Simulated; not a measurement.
System: BeSe, space group F-43m (No. 216).

Input of the run:
```
crystal:
  lattice:
    - [0.0, 2.6266395079, 2.6266395079]
    - [2.6266395079, 0.0, 2.6266395079]
    - [2.6266395079, 2.6266395079, 0.0]
  atoms:
    - { symbol: Be, position: [0.0, 0.0, 0.0] }
    - { symbol: Se, position: [0.75, 0.75, 0.75] }
basis:
  ecutwfc: 420
kpoints:
  mp_grid: { grid: [8, 8, 8] }
hamiltonian:
  xc: pbe
scf:
  occupations: { method: fixed }
output:
  eigenvalues: true
phonons:
  method: dfpt
  dielectric: true
  rigid_motions: translations
  eigenvectors: true
```

Launched with:
```bash
dft run input.yaml --threads 1 --pin off --max-ram 1228MiB --backend cpu --events-out ev --progress --plain --runs-dir out
```

Method: optical phonons of an insulator on the approach to the zone centre along x, y and z with the field of polar modes, imaginary frequencies are negative; plane waves with PAW datasets. Level: PBE, no spin polarisation.

- wave cutoff: 420 eV
- k mesh: 8×8×8
- occupations: fixed
- pressure: −3 GPa

Describe the result: the polar optical modes, transverse and longitudinal, approaching the zone centre along x.

The transverse (TO, twofold) lines lie at 461.9 and the longitudinal (LO) ones at 536.7 cm⁻¹, the same along x, y and z by the cubic symmetry.

```csv
at,frequency (cm⁻¹),degeneracy,dipole strength ((D/Å)²/amu)
x,461.9,2,15.1
x,536.7,1,7.57
```

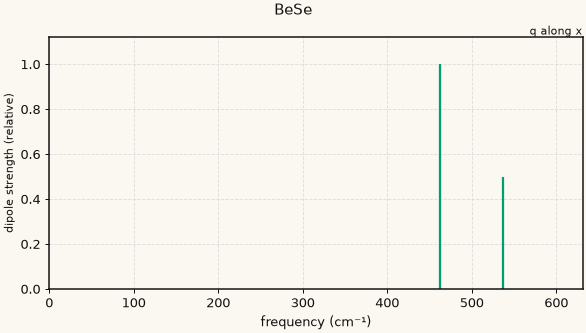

The spectrum is scaled to its strongest line.

Note: response not fully shown to be converged on the k mesh.

The PBE phonon run behind this needed 75 s of wall time on one thread (processor not recorded). The program was a development build.
